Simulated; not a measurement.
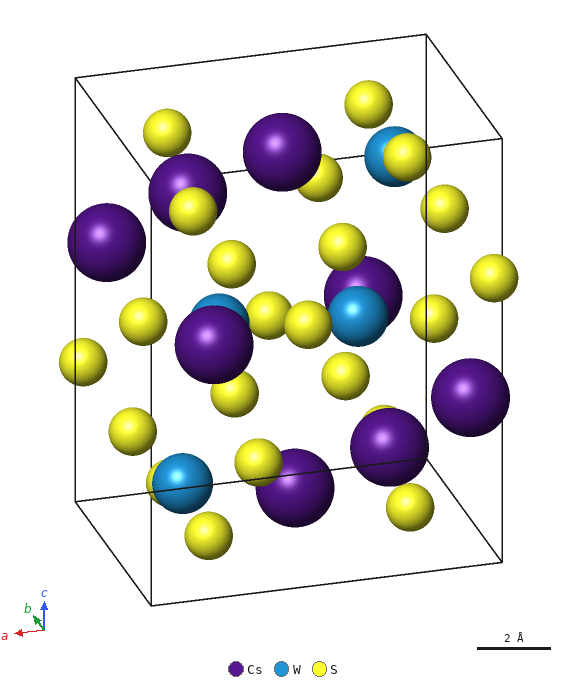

Shown here is a spheres-only view of the crystal, taken from a general direction. The conventional unit cell is drawn as a box. Cell: a = 10.058 Å, b = 7.236 Å, c = 12.774 Å, α = 90.00°, β = 90.00°, γ = 90.00°.

Write a short crystallographic description.

Its composition is Cs₂WS₄. Its lattice is primitive orthorhombic, its space group Pnma (No. 62). The cell comprises 4 formula units: 8 Cs, 4 W, 16 S.

Starting structure: a measured structure from the Crystallography Open Database. Earlier steps of the study may have refined or changed the cell and positions. The program was used for an electronic-structure calculation on it.

Timing: the run behind this (28 atoms in its input) took 97 s (wall time) on one thread of Intel Xeon 6975P-C (Granite Rapids). The host was shared, and the program was a development build.
